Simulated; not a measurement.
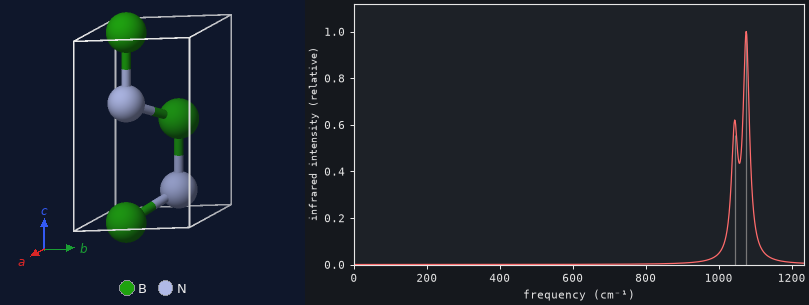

The figure shows the infrared spectrum of the zone-centre phonons for BN, space group P6_3mc (No. 186). Lines are broadened by Lorentzians of 21 cm⁻¹ full width; the spectrum is scaled to its strongest line. These are zero-field (TO) frequencies; inactive modes don't show. The conventional cell is drawn beside the plot.

Starting cell:
```
B N
1.0
     2.53055    0.00000    0.00000
    -1.26527    2.19152    0.00000
     0.00000    0.00000    4.18565
B N
2 2
Direct
  0.66667 0.33333 0.99970
  0.33333 0.66667 0.49970
  0.66667 0.33333 0.62530
  0.33333 0.66667 0.12530
```

Computed with an electronic-structure code: infrared-active and silent optical phonons at the zone centre of an insulator with atoms at rest in the given cell, intensity summed over the level, zero macroscopic field, imaginary frequencies are negative, field response on a mesh refined by the program; PAW. Level: PBE, no spin polarisation.

- wave cutoff: 420 eV
- k mesh: 12×12×6
- occupations: fixed
- pressure: 11 GPa

Q: Which are the strongest infrared lines?

A: The strongest infrared line is at 1075.6 cm⁻¹, followed by 1043.6 (55 % of it).

Run time: the PBE phonon run behind this took 59 s of wall time on one thread of AMD EPYC 7R43 (Zen 3), with a peak memory of 0.67 GiB. Command: `dft run input.yaml --threads 1 --pin off --max-ram 3072MiB --backend cpu --events-out ev --progress --plain --runs-dir out`. The host was shared, so the time is rough. The program was a development build.
